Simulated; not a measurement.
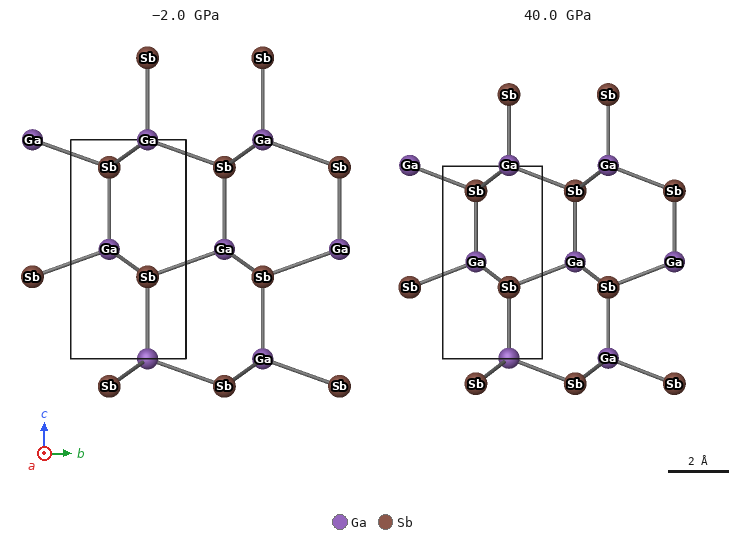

Crystalline GaSb (set up in P6_3mc), relaxed (cell and atoms) at several target pressures. The picture shows the first and the last member. Style: ball-and-stick. Shown: the cell of the calculation, repeated 1 × 2 × 1 with one cell outlined, along the a axis.

Computed with an electronic-structure code: DFT PBE, scalar-relativistic, plane waves, PAW. (plane-wave cutoff 420 eV; k-point mesh 12 × 12 × 6 at −2.0 to 20.0, 12 × 12 × 8 at 40.0 GPa; occupations gaussian; smearing width 0.1 eV; no spin polarisation; cell and atoms relaxed; force threshold 0.008 eV/Å)

| pressure (GPa) | volume (Å³/atom) | a (Å) | c (Å) |
| --- | --- | --- | --- |
| −2.0 | 31.547 | 4.456 | 7.340 |
| 0.0 | 29.970 | 4.380 | 7.216 |
| 2.0 | ? | ? | ? |
| 5.0 | 27.374 | 4.247 | 7.011 |
| 10.0 | 25.663 | 4.154 | 6.870 |
| 20.0 | 23.369 | 4.020 | 6.679 |
| 40.0 | 20.618 | 3.840 | 6.459 |

Question: Estimate the missing row from the others, and compare with the calculation.

Answer: Murnaghan's form V = V₀(1 + B′P/B₀)^(−1/B′), with V₀ = 29.970 Å³ from the row at zero pressure, fits the other rows with B₀ = 45.4 GPa and B′ = 4.13 (largest miss 0.084 Å³). At 2.0 GPa it gives 29.970 × (1 + 4.13 × 2.0/45.4)^(−1/4.13) = 28.781 Å³ per atom. The calculation gives 28.782 Å³/atom (a = 4.320 Å, c = 7.124 Å). The estimate is 0.001 Å³/atom too low. From the first member to the last: Ga–Sb 2.748 → 2.375 Å.

The whole series:

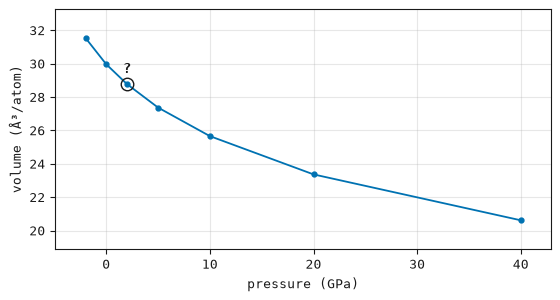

Run times: 7 of the runs behind this (inputs of 4 atoms) needed 69 s to 2.3 min of wall time each (median 91 s), on one thread of Intel Xeon Platinum 8488C (Sapphire Rapids). Among them: PBE cell relaxation, 2 min. Launch command: `dft run input.yaml --threads 1 --pin off --max-ram 2560MiB --backend cpu --events-out ev --progress --plain --runs-dir out`. The hosts were shared, and the program was a development build.
